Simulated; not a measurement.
**GaSe (slab): density, localisation and related maps**

The calculation's input:

```
crystal:
  lattice:
    - [3.770303078, 0.0, 0.0]
    - [-1.885151539, 3.2651782455, 0.0]
    - [0.0, 0.0, 35.5902716522]
  atoms:
    - { symbol: Se, position: [0.3333333333, 0.6666666667, 0.4324605824] }
    - { symbol: Ga, position: [0.6666666667, 0.3333333333, 0.4656589074] }
    - { symbol: Ga, position: [0.6666666667, 0.3333333333, 0.5343706268] }
    - { symbol: Se, position: [0.3333333333, 0.6666666667, 0.5675681448] }
  periodic: [true, true, false]
basis:
  ecutwfc: 420
kpoints:
  mp_grid: { grid: [9, 9, 1] }
  band_path:
    path:
      - [0.0, 0.0, 0.0]
      - [0.05, 0.0, 0.0]
      - [0.1, 0.0, 0.0]
      - [0.15, 0.0, 0.0]
      - [0.2, 0.0, 0.0]
      - [0.25, 0.0, 0.0]
      - [0.3, 0.0, 0.0]
      - [0.35, 0.0, 0.0]
      - [0.4, 0.0, 0.0]
      - [0.45, 0.0, 0.0]
      - [0.5, 0.0, 0.0]
      - [0.4833333333, 0.0333333333, 0.0]
      - [0.4666666667, 0.0666666667, 0.0]
      - [0.45, 0.1, 0.0]
      - [0.4333333333, 0.1333333333, 0.0]
      - [0.4166666667, 0.1666666667, 0.0]
      - [0.4, 0.2, 0.0]
      - [0.3833333333, 0.2333333333, 0.0]
      - [0.3666666667, 0.2666666667, 0.0]
      - [0.35, 0.3, 0.0]
      - [0.3333333333, 0.3333333333, 0.0]
      - [0.3, 0.3, 0.0]
      - [0.2666666667, 0.2666666667, 0.0]
      - [0.2333333333, 0.2333333333, 0.0]
      - [0.2, 0.2, 0.0]
      - [0.1666666667, 0.1666666667, 0.0]
      - [0.1333333333, 0.1333333333, 0.0]
      - [0.1, 0.1, 0.0]
      - [0.0666666667, 0.0666666667, 0.0]
      - [0.0333333333, 0.0333333333, 0.0]
      - [-0.083333, 0.161458, 0.0]
    npoints: 1
hamiltonian:
  xc: pbe
  dispersion: d3bj
scf:
  occupations: { method: gaussian, width: 0.02 }
  n_extra_bands: 6
output:
  forces: true
  stress: true
  eigenvalues: true
  write_density: true
  write_potential: true
  elf: true
  volumetric_format: npy
```

Run with:

```sh
dft run input.yaml --threads 2 --pin off --max-ram 5120MiB --backend cpu --events-out ev --progress --plain --runs-dir out
```

Method: DFT PBE+D3(BJ), scalar-relativistic, plane waves, PAW.

In a PAW calculation such maps are meaningful between the atoms, not at the nuclei.

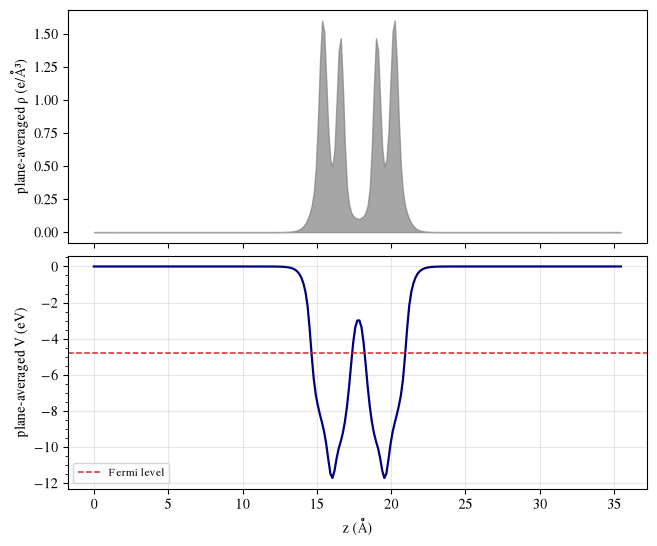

Figure 1. Plane average of the electrostatic potential energy of an electron and of the valence pseudo-density across the slab.

How far above the Fermi level of the calculation is the vacuum level?

Answer. 4.8 eV. The slab has a gap, so where the Fermi level lies in it, or at its edge, is a convention, and this isn't a work function in the metallic sense.

What are the slab's thickness and the vacuum gap?

Answer. The outermost nuclei are 4.8 Å apart, in 4 atomic planes; the rest of the cell's height, 30.8 Å, is vacuum.

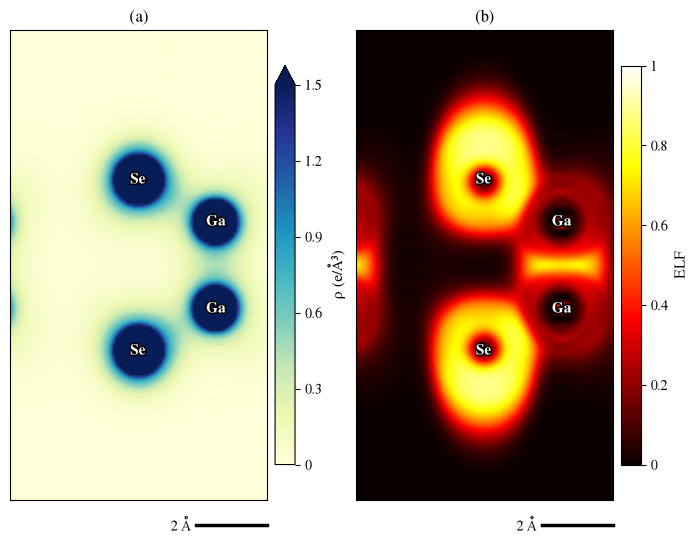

Figure 2. (a) valence electron density; (b) ELF on the (110) plane of the calculation cell, a cut from vacuum to vacuum.

Describe what can be read from this map.

Answer. The section cuts through Se and Ga sites.
Ga–Ga (2.45 Å): the density is about 0.45 e/Å³ at the midpoint; the ELF peaks at about 0.70 between the atoms.
Ga–Se (2.48 Å): the density is about 0.48 e/Å³ at the midpoint; the ELF is about 0.70 at the midpoint.
The density dies away to nearly zero in the vacuum.
The ELF also peaks beside Se, away from the bonds: lone-pair regions.

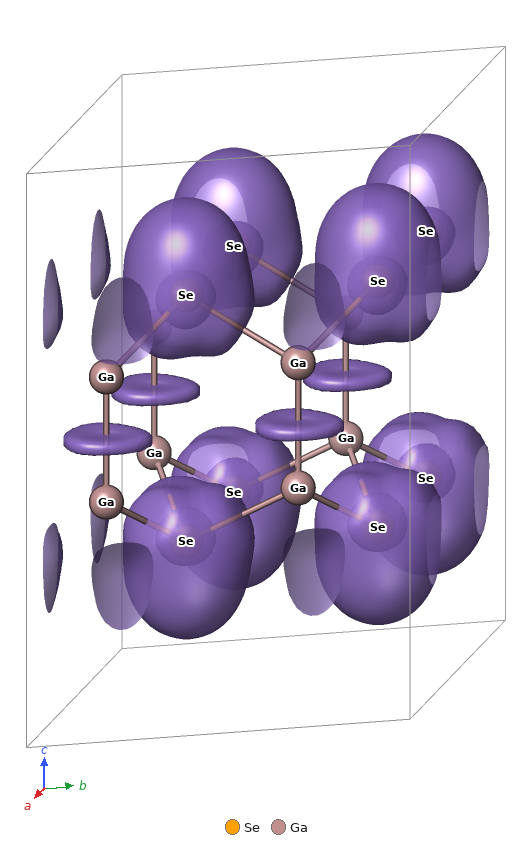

Figure 3. Isosurface of the electron localisation function at 0.65 (purple), seen slightly off an axis. Only the valence region is drawn (cores and ρ < 0.01 e/Å³ removed). Sticks mark near contacts.

Identify the bonds, lone pairs and shells in this picture.

Answer. The surface consists of one region between bonded Ga–Ga atoms (shared pairs) and two regions on Se in which the atom's valence shell and bonds are merged, counted in one cell of 4 atoms. Counts are for one cell; the picture repeats the cell along the surface.

Time and hardware: the run behind this (4 atoms in its input) took 45 s on 2 threads of AMD EPYC (Zen 3), with a peak memory of 0.77 GiB. The host was shared, so the time is rough. The program was a development build.
